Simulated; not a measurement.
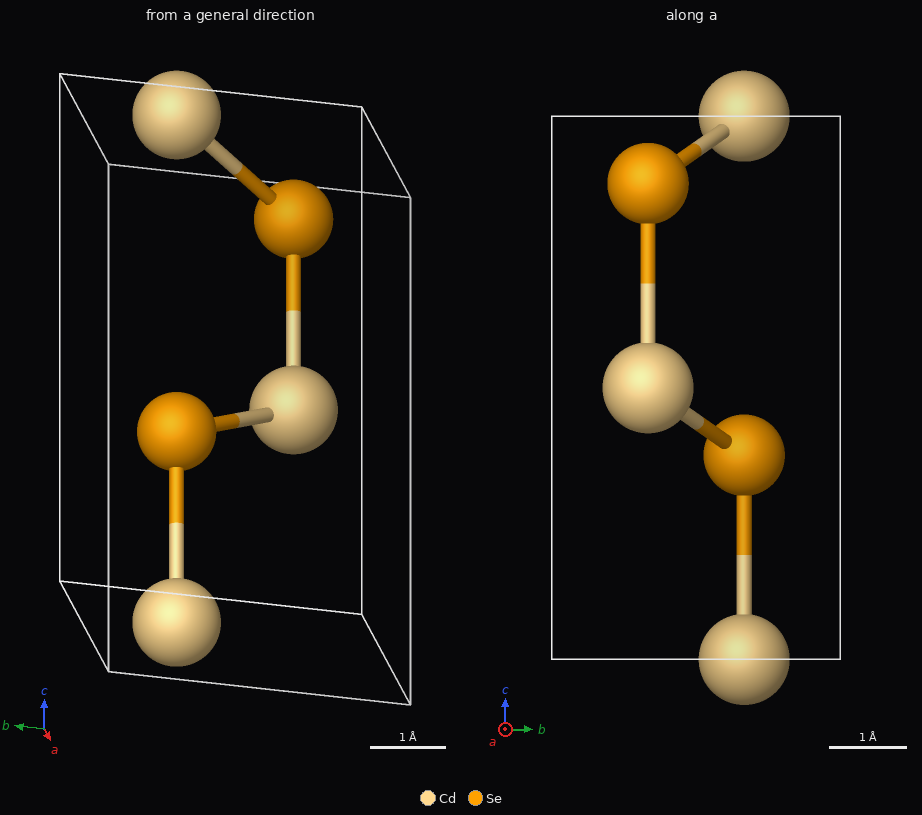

The image is a ball-and-stick drawing of a crystal, viewed from a general direction and along the a axis. The wireframe shows the conventional unit cell.

Size of the cell: a = 4.346 Å, b = 4.346 Å, c = 7.090 Å, α = 90.00°, β = 90.00°, γ = 120.00°.

### What composition does the cell have?

CdSe. The cell holds 2 Cd, 2 Se, counting shared atoms by their share.

### What is the Hermann-Mauguin symbol of the space group?

P6_3mc (No. 186), with Cd on 2b and Se on 2b.

### What structure family is shown?

Wurtzite.

### Describe the connectivity.

The bonds build a three-dimensional framework.

It goes back to a structure listed in the Materials Project. Earlier steps of the study may have refined or changed the cell and positions. An electronic-structure calculation with the program was run on it.

A run of the PBEsol single point behind this (4 atoms in its input) needed 13 s on one thread of AMD EPYC 7R43 (Zen 3), with a peak memory of 0.42 GiB. The host was shared with other jobs. The program was a development build.
